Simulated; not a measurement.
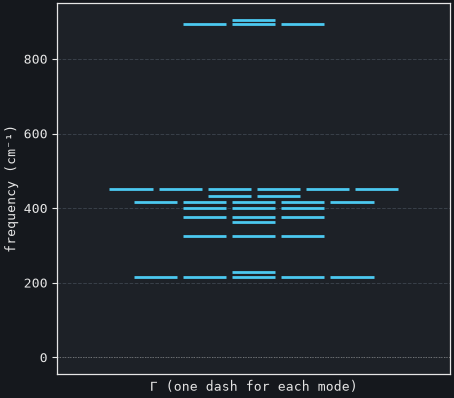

Plotted: zone-centre optical phonon frequencies (the three acoustic modes are left out) for MgO₂, space group Pa-3 (No. 205).

The given structure:
```yaml
crystal:
  lattice:
    - [4.84083, 0.00000, 0.00000]
    - [0.00000, 4.84083, 0.00000]
    - [0.00000, 0.00000, 4.84083]
  atoms:
    - { symbol: Mg, position: [0.00000, 0.50000, 0.50000] }
    - { symbol: Mg, position: [0.50000, 0.50000, 0.00000] }
    - { symbol: Mg, position: [0.50000, 0.00000, 0.50000] }
    - { symbol: Mg, position: [0.00000, 0.00000, 0.00000] }
    - { symbol: O, position: [0.41163, 0.08837, 0.91163] }
    - { symbol: O, position: [0.08837, 0.91163, 0.41163] }
    - { symbol: O, position: [0.91163, 0.41163, 0.08837] }
    - { symbol: O, position: [0.58837, 0.58837, 0.58837] }
    - { symbol: O, position: [0.41163, 0.41163, 0.41163] }
    - { symbol: O, position: [0.08837, 0.58837, 0.91163] }
    - { symbol: O, position: [0.91163, 0.08837, 0.58837] }
    - { symbol: O, position: [0.58837, 0.91163, 0.08837] }
```

How it was computed, with an electronic-structure code: harmonic phonon frequencies at the zone centre with atoms at rest in the given cell, without the long-range term of polar modes, the three translations left out, imaginary frequencies are negative; plane waves with PAW datasets, Γ-centred k mesh. Level: PBEsol, no spin polarisation.

```
      setting            value
  wave cutoff           420 eV
       k mesh            6×6×6
  occupations            fixed
     pressure            0 GPa
phonon method  linear response
```

Question: Are there unstable modes?

Answer: No frequency is imaginary, so the structure is stable to these displacements (zone-boundary modes weren't tested here).

Question: Where does the highest mode lie?

Answer: The highest mode lies at 903.8 cm⁻¹ (without the field of polar modes).

Question: List the optical modes with their degeneracies.

Answer: 216.1 (×2), 217.2 (×3), 230.2, 326.2 (×3), 362.2, 376.6 (×3), 401.3 (×3), 417.8 (×3), 425.8 (×2), 432.5 (×2), 450.8 (×3), 455.4 (×3), 893.5 (×3), 903.8 cm⁻¹.

Cost: a run of the PBEsol phonon calculation behind this needed 2.1 min on 4 threads of Arm Neoverse V1, with a peak memory of 2.7 GiB. The command was `dft run input.yaml --threads 4 --pin off --max-ram 12288MiB --backend cpu --events-out ev --progress --plain --runs-dir out`. The host was shared, so the time is rough. The program was a development build.
